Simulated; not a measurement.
System: Ga$_{23}$P$_{24}$ (cell charge −2, with a compensating background) (cell with a defect).

The calculation's input:

```
crystal:
  lattice:
    - [7.7621949439, 0.0, -6.3938253771]
    - [-3.881097472, -6.7222580106, -6.3938253771]
    - [-3.881097472, 6.7222580106, -6.3938253771]
  atoms:
    - { symbol: Ga, position: [0.3289946637, 0.4995737126, 0.6734482577] }
    - { symbol: Ga, position: [0.0020649611, 0.1729968398, 0.3283319359] }
    - { symbol: Ga, position: [0.8401149244, 0.4956613303, 0.1662403792] }
    - { symbol: Ga, position: [0.4949986025, 0.1687316278, 0.8396635065] }
    - { symbol: Ga, position: [0.6666092246, 0.3331604166, 0.5004296898] }
    - { symbol: Ga, position: [0.3329070459, 0.0067815911, 0.162327997] }
    - { symbol: Ga, position: [0.0063301731, 0.6616652692, 0.8353982944] }
    - { symbol: Ga, position: [0.1664937499, 0.8337630231, 0.4999425579] }
    - { symbol: Ga, position: [0.6670963564, 0.8332758912, -0.0001729168] }
    - { symbol: Ga, position: [0.8327384388, -0.0005948945, 0.6660717722] }
    - { symbol: Ga, position: [0.4992093952, 0.6658760618, 0.3325427285] }
    - { symbol: Ga, position: [0.8411106105, 0.1677758679, -0.0065078208] }
    - { symbol: Ga, position: [0.0011092012, 0.3268255125, 0.6744439438] }
    - { symbol: Ga, position: [0.6672278504, 0.0008686562, 0.3318996187] }
    - { symbol: Ga, position: [0.49747408, 0.3298747618, 0.162362195] }
    - { symbol: Ga, position: [0.1601588459, 0.0077772772, 0.8344425346] }
    - { symbol: Ga, position: [0.3328781296, 0.1670439194, 0.5013236291] }
    - { symbol: Ga, position: [0.0003772527, 0.8346569624, 0.1662114629] }
    - { symbol: Ga, position: [0.6679902957, 0.4995447963, 0.8337105861] }
    - { symbol: Ga, position: [0.8342019895, 0.6652329521, 0.5005611837] }
    - { symbol: Ga, position: [0.3290288617, 0.6641407467, -0.0034585716] }
    - { symbol: Ga, position: [0.4985662854, 0.8338945171, 0.6675353228] }
    - { symbol: Ga, position: [0.1632080951, 0.4956955284, 0.3308074134] }
    - { symbol: P, position: [0.0523733193, 0.219039986, 0.8857066527], spin: 0.25 }
    - { symbol: P, position: [0.2071321016, 0.3754946265, 0.5429464956] }
    - { symbol: P, position: [0.8757825376, 0.0438119181, 0.2072664319] }
    - { symbol: P, position: [0.7096131622, 0.3737987683, 0.0421612932] }
    - { symbol: P, position: [0.3739330986, 0.0424492043, 0.7104785848] }
    - { symbol: P, position: [0.5413614125, 0.209235177, 0.3746251524] }
    - { symbol: P, position: [0.2088279598, 0.8762798289, 0.040465435] }
    - { symbol: P, position: [0.8771452514, 0.5405997653, 0.7091158709] }
    - { symbol: P, position: [0.0425685103, 0.7079584858, 0.3746947458] }
    - { symbol: P, position: [0.5412918191, 0.7080280792, 0.8759018437] }
    - { symbol: P, position: [0.7079327068, 0.8745993734, 0.5412660401] }
    - { symbol: P, position: [0.3751113827, 0.5417780494, 0.2084447161] }
    - { symbol: P, position: [0.0518089616, 0.3733801556, 0.1948978045], spin: 0.25 }
    - { symbol: P, position: [0.2067134889, 0.5282311379, 0.885142295], spin: 0.25 }
    - { symbol: P, position: [0.876250431, 0.2087069208, 0.5410710642] }
    - { symbol: P, position: [0.7098928643, 0.541531885, 0.3741543689] }
    - { symbol: P, position: [0.3615644712, 0.2184756283, 0.0400468222], spin: 0.25 }
    - { symbol: P, position: [0.5412890919, 0.3752276906, 0.7091432456] }
    - { symbol: P, position: [0.2085610239, 0.0424765789, 0.3746224252] }
    - { symbol: P, position: [0.8758099123, 0.7079557585, 0.0418943573] }
    - { symbol: P, position: [0.0420402541, 0.8744043976, 0.7095837643] }
    - { symbol: P, position: [0.5408210355, 0.876559531, 0.2081985517] }
    - { symbol: P, position: [0.7077377309, 0.0429170976, 0.8753735874] }
    - { symbol: P, position: [0.3748652184, 0.7074877022, 0.5432261977] }
  host:
    lattice:
      - [3.881097472, 0.0, 0.0]
      - [-1.940548736, 3.3611290053, 0.0]
      - [0.0, 0.0, 6.3938253771]
    atoms:
      - { symbol: Ga, position: [0.6666666667, 0.3333333333, 0.4999503391] }
      - { symbol: Ga, position: [0.3333333333, 0.6666666667, -4.96609e-05] }
      - { symbol: P, position: [0.6666666667, 0.3333333333, 0.8740496609] }
      - { symbol: P, position: [0.3333333333, 0.6666666667, 0.3740496609] }
total_charge: -2
basis:
  ecutwfc: 420
  xc_grid: 2
kpoints:
  mp_grid: { grid: [2, 2, 2], shift: [0.0, 0.0, 0.0] }
hamiltonian:
  xc: pbe
scf:
  occupations: { method: gaussian, width: 0.01 }
output:
  forces: true
  stress: false
  eigenvalues: true
  populations: true
  charged_corrections:
    defect_position: [0.16668322, 0.33334989, 1.655e-05]
    epsilon: [[12.175, 0.0, 0.0], [0.0, 12.175, 0.0], [0.0, 0.0, 12.9624]]
  write_density: true
  write_potential: true
  elf: true
  volumetric_format: npy
magnetization:
  spin_polarized: true
relax:
  adjacent_minimum: "off"
  f_tol: 0.025
  max_steps: 45
```

Launched as:

```sh
dft run input.yaml --threads 4 --pin off --max-ram 10240MiB --backend cpu --events-out ev --progress --plain --runs-dir out
```

The fields are those of the run's last geometry, not of the input's.

Spin-polarised.

Level of theory: DFT PBE, scalar-relativistic, plane waves, PAW.

Q: What can the converged valence pseudo-density and electron localisation function tell about the bonding?

A: Ga–P (2.37 Å): the density is about 0.54 e/Å³ at the midpoint; the ELF peaks at about 0.90 in the valence shell of P, 0.9 Å from its nucleus, and is about 0.75 at the midpoint.
Ga–P (2.40 Å): the density is about 0.52 e/Å³ at the midpoint; the ELF peaks at about 0.90 in the valence shell of P, 0.9 Å from its nucleus, and is about 0.75 at the midpoint.

Q: Does the calculation give a band gap?

A: It has no gap at the Fermi level at this level of theory.

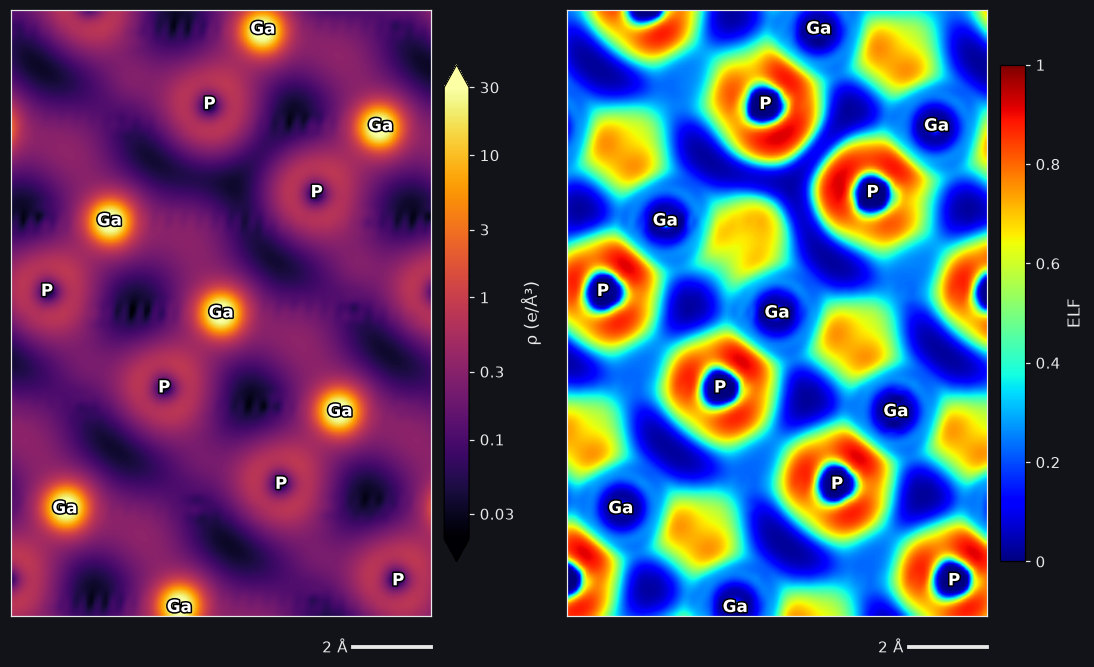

Computed valence pseudo-density and electron localisation function on the (101̄) plane of the calculation cell, in this order. 

In a PAW calculation such maps are meaningful between the atoms, not at the nuclei.

Timing: the PBE relaxation behind this (47 atoms in its input) took 3.5 min of wall time on 4 threads of virtual AMD Turin (Zen 5), with a peak memory of 5.3 GiB. The machine was shared, so the time is rough. The program was a development build.
